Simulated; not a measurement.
# Calculations on Si

### Scan

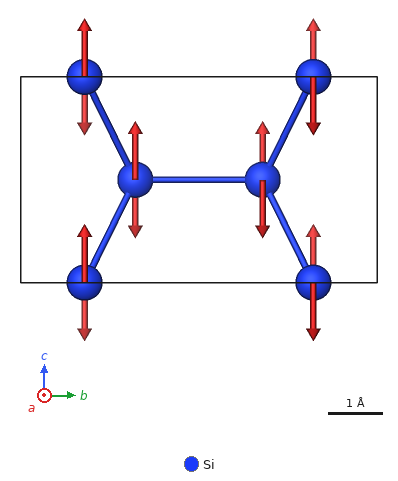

Solid Si (I4/mmm): a normal mode at the zone centre is frozen in with the cell fixed, the amplitude being the largest displacement of an atom. The picture shows the reference cell. The red arrows give the direction of positive displacement. The picture is a ball-and-stick view of the conventional cell (2 times the calculation's cell), seen along the a axis. Lengths and directions refer to the drawn axes.

These are results of DFT r2SCAN, scalar-relativistic, plane waves, PAW, not measurements. Settings: plane-wave cutoff 500 eV; k-point mesh 10 × 10 × 10; occupations gaussian; smearing width 0.05 eV; no spin polarisation. Energies (free energies at the smearing named) are counted from the relaxed crystal.

```xyz
4
Lattice="-3.3273 3.3273 1.9219 3.3273 -3.3273 1.9219 3.3273 3.3273 -1.9219" Properties=species:S:1:pos:R:3 pbc="T T T"
Si    1.1895    1.1895    0.0000
Si    2.1378    2.1378    1.9219
Si    2.1378   -2.1378    1.9219
Si   -2.1378    2.1378    1.9219
```

### What energies does the calculation give (the amplitude: −0.3000, −0.2250, −0.1500, −0.0750, 0.0000, 0.0375, 0.0750, 0.1125, 0.1500, 0.1875, 0.2250, 0.2625, 0.3000 Å)?

```tsv
largest displacement (Å)	ΔE (meV/cell)
−0.3000	530
−0.2250	284
−0.1500	120
−0.0750	29
0.0000	0
0.0375	7
0.0750	29
0.1125	66
0.1500	120
0.1875	192
0.2250	284
0.2625	396
0.3000	530
```

Points that are alike by symmetry were computed once.

The harmonic wavenumber of the mode is 156 cm⁻¹, a stable vibration. The lowest computed point lies at the amplitude 0.00 Å (0 meV/cell). The end points stand at 530 meV/cell (−0.30 Å) and 530 meV/cell (0.30 Å). The well is symmetric. The distortion takes the space group from I4/mmm to I-42m. The band gap on the mesh, 0.48 eV in the reference, closes at −0.30 Å, 0.2625 Å.

As a plot (hollow markers are points alike by symmetry):

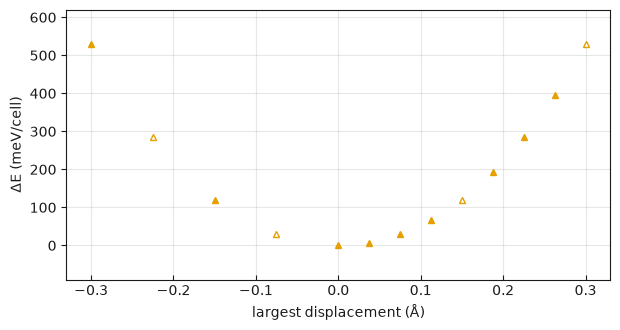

### Scan

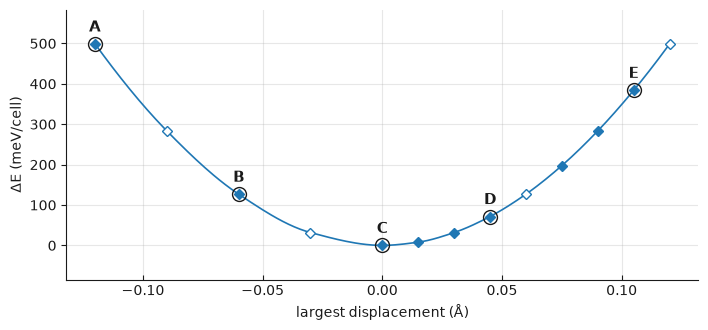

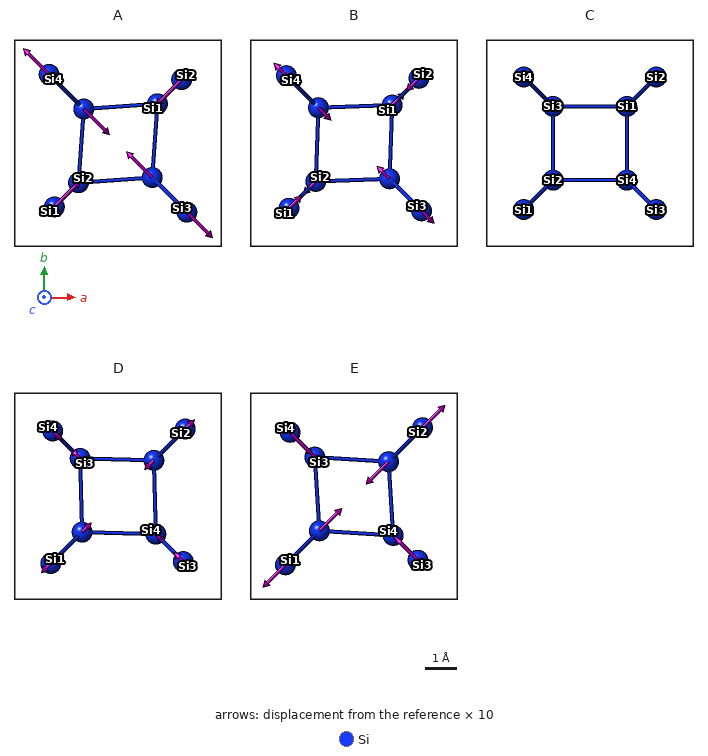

A scan of a crystal of Si (I4/mmm): a normal mode at the zone centre is frozen in with the cell fixed, the amplitude being the largest displacement of an atom. The lettered frames are marked on the plot. Hollow markers are points alike by symmetry, not computed again. A ball-and-stick model of the conventional cell (2 times the calculation's cell), seen along the c axis. Purple arrows: displacements from the reference. Lengths and directions refer to the drawn axes.

All numbers below come from DFT r2SCAN, scalar-relativistic, plane waves, PAW. Settings: plane-wave cutoff 500 eV; k-point mesh 10 × 10 × 10; occupations gaussian; smearing width 0.05 eV; no spin polarisation. Energies (free energies at the smearing named) are counted from the relaxed crystal.

**What does the scan show?**

The harmonic wavenumber of the mode is 414 cm⁻¹, a stable vibration. Of the computed points the lowest is at the amplitude 0.00 Å, 0 meV/cell. The end points stand at 499 meV/cell (−0.12 Å) and 499 meV/cell (0.12 Å). The well is symmetric. At the highest point the shortest interatomic distance is 2.21 Å, against 2.34 Å in the reference. The distortion takes the space group from I4/mmm to Fmmm. The band gap on the mesh, 0.48 eV in the reference, closes at −0.12 Å, 0.09 Å, 0.105 Å.

### Energy map

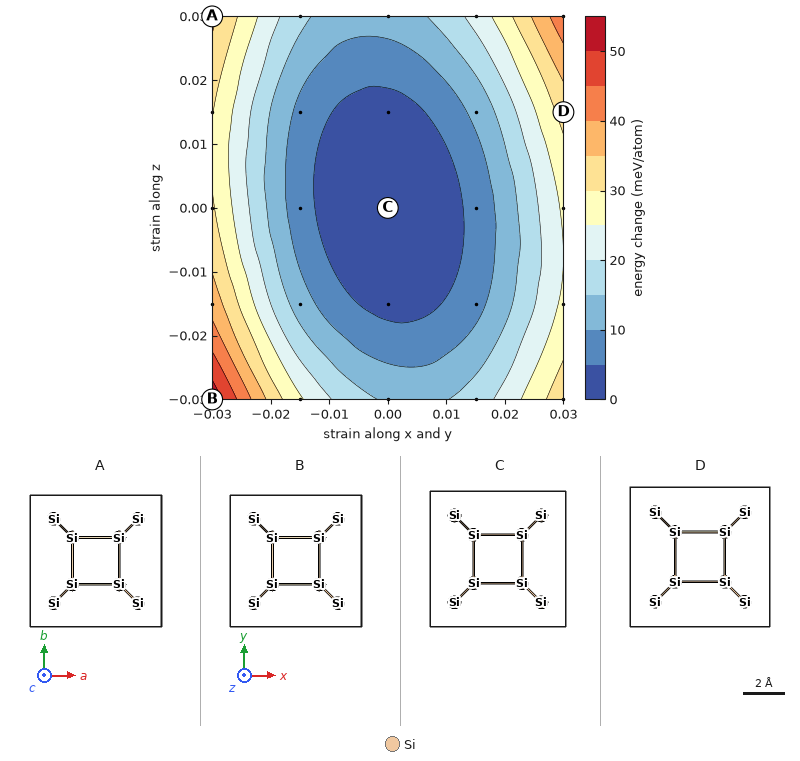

Energy scan for a crystal of Si (I4/mmm), in which the cell is strained equally along x and y and separately along z, with the atoms kept at their fractional coordinates. x, y and z are the Cartesian axes of the input. The map is interpolated between the computed points (dots). The lettered frames are marked on it. A ball-and-stick model of the conventional cell (2 times the calculation's cell), seen along the c axis. Lengths and directions refer to the drawn axes.

Computed with DFT r2SCAN, scalar-relativistic, plane waves, PAW. Settings: plane-wave cutoff 500 eV; k-point mesh 10 × 10 × 10; occupations gaussian; smearing width 0.05 eV; no spin polarisation. Energies (free energies at the smearing named) are counted from the relaxed crystal.

**Describe the energy landscape.**

In pairs of (strain along x and y; strain along z): the lowest computed point lies at (0.000, 0.000) (0.0 meV/atom), the highest at (−0.030, −0.030) (53.3 meV/atom). The valley is tilted: raising the in-plane strain is made harder by raising the strain along z. Over the ranges scanned the energy rises more along the first axis, the in-plane strain. The pressure runs from −6.5 GPa at (0.030, 0.030) to 9.9 GPa at (−0.030, −0.030). The band gap on the mesh, 0.48 eV in the reference, closes at 2 of the 25 computed points. The frames lie at A (−0.030, 0.030): 36.1 meV/atom, B (−0.030, −0.030): 53.3 meV/atom, C (0.000, 0.000): 0.0 meV/atom, D (0.030, 0.015): 31.8 meV/atom.

The computed points:

Rows: strain along x and y; columns: strain along z; values in meV/atom.

```
        −0.030  −0.015  0.000  0.015  0.030
−0.030    53.3    38.0   30.6   30.2   36.1
−0.015    25.7    12.7    7.4    8.8   16.5
 0.000    14.4     3.5    0.0    3.1   12.3
 0.015    17.5     8.5    6.7   11.4   21.8
 0.030    33.2    26.0   25.8   31.8   43.5
```

### Vibrations

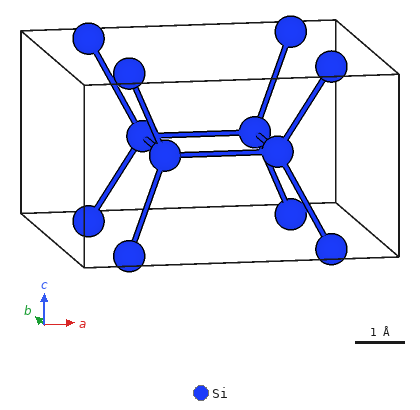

Lattice vibrations of crystalline Si, space group I4/mmm (No. 139), at the zone centre. The picture is a ball-and-stick view of the conventional cell (2 times the calculation's cell), seen slightly off an axis. Lengths and directions refer to the drawn axes.

Level of theory: DFT r2SCAN, scalar-relativistic, plane waves, PAW. (plane-wave cutoff 500 eV; k-point mesh 10 × 10 × 10; occupations gaussian; smearing width 0.05 eV; no spin polarisation)

Frequencies are those without the non-analytic (LO–TO) term.

Q: List the optical modes.

A: The calculation's cell holds 4 atoms, so there are 9 optical modes, in 7 levels. The optical modes span B₁u + A₂g + E_u + B₂g + B₁g + E_g + A₁g. No level is unstable.

```tsv
level	symmetry	frequency (cm⁻¹)	activity
1	B₁u	156	silent
2	A₂g	218	silent
3	E_u	402	infrared-active
4	B₂g	414	Raman-active
5	B₁g	421	Raman-active
6	E_g	499	Raman-active
7	A₁g	541	Raman-active
```

The modes drawn as arrows (one member of each degenerate set), 6 of the levels:

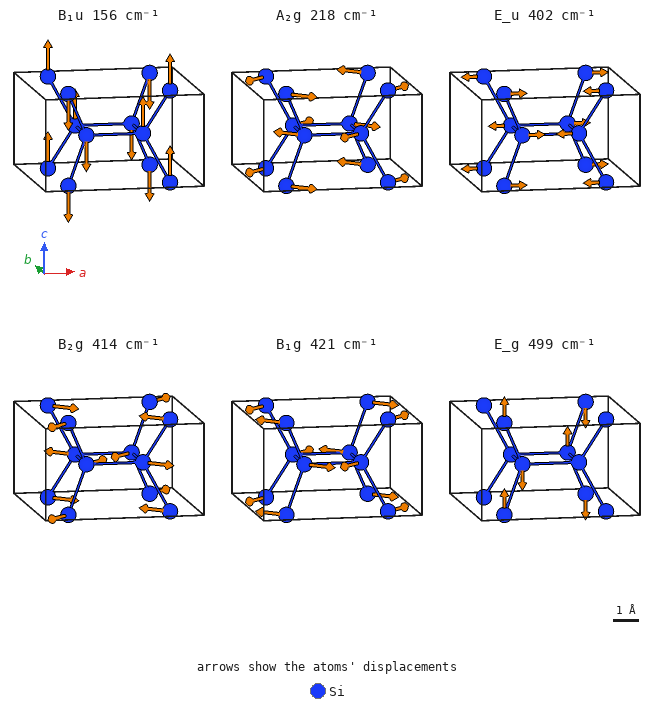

Wall time of the runs, where recorded: r2SCAN single point (41 runs, 4 atoms), 6.4 to 13 s each; r2SCAN phonon run, 94 s. They ran on 2 threads of Intel Xeon Platinum 8488C (Sapphire Rapids). Launch command: `dft run input.yaml --threads 2 --pin off --max-ram 5120MiB --backend cpu --events-out ev --progress --plain --runs-dir out`. The times give a sense of scale, and aren't a controlled comparison. The hosts were shared with other jobs. The program was a development build.
